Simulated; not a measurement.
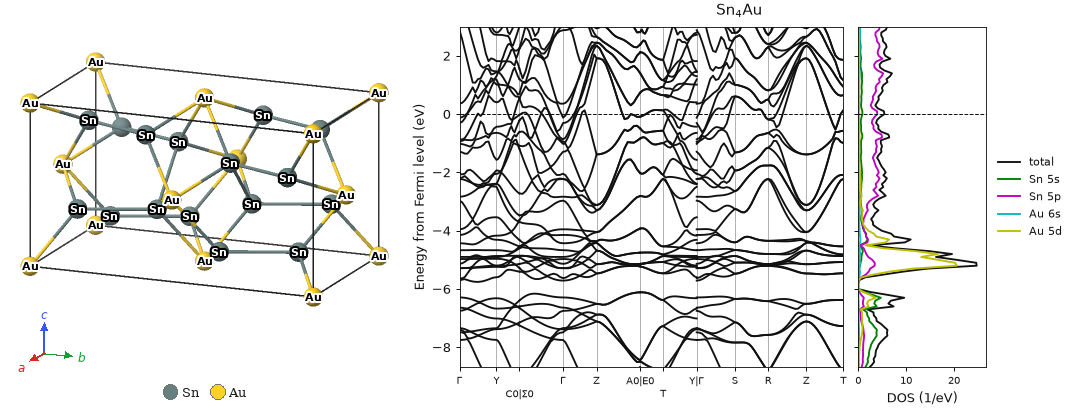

Band structure and density of states, beside the structure. Energies are counted from the Fermi level. The partial curves are projected on Löwdin-orthogonalised atomic shells.

System: Sn₄Au, space group Aea2, 10 atoms in the cell.

Computed with an electronic-structure code: DFT PBE, scalar-relativistic, plane waves, PAW, no spin polarisation, 6×6×6 k mesh, Gaussian smearing of 0.1 eV.

Q: Is there a gap at the Fermi level?

A: A metal: 5 bands cross the Fermi level along this path.

Q: Where is the centre of the Au 5d band?

A: Over the range shown, the centre of the Au 5d weight lies 4.8 eV below the Fermi level, and the shell is essentially full.

Q: What carries the states at the Fermi level?

A: By projected weight, the states within 0.3 eV of the Fermi level are Sn 5p (75 %) and Sn 5s (15 %).

Q: On which lines of the path do bands cross the Fermi level?

A: Bands cross the Fermi level on every line of the path.

Q: Which levels at T lie nearest to the Fermi level?

A: At T the nearest levels lie 0.57 eV below and 0.13 eV above the Fermi level.

Spin-orbit coupling is left out, which matters for Au.

Timing: the PBE single point behind this (10 atoms in its input) took 8.6 min of wall time on 2 threads of Arm Neoverse V2, with a peak memory of 2.4 GiB. Command: `dft run input.yaml --threads 2 --pin off --max-ram 5120MiB --backend cpu --events-out ev --progress --plain --runs-dir out`. The host was shared, so the time is rough. The program was a development build.
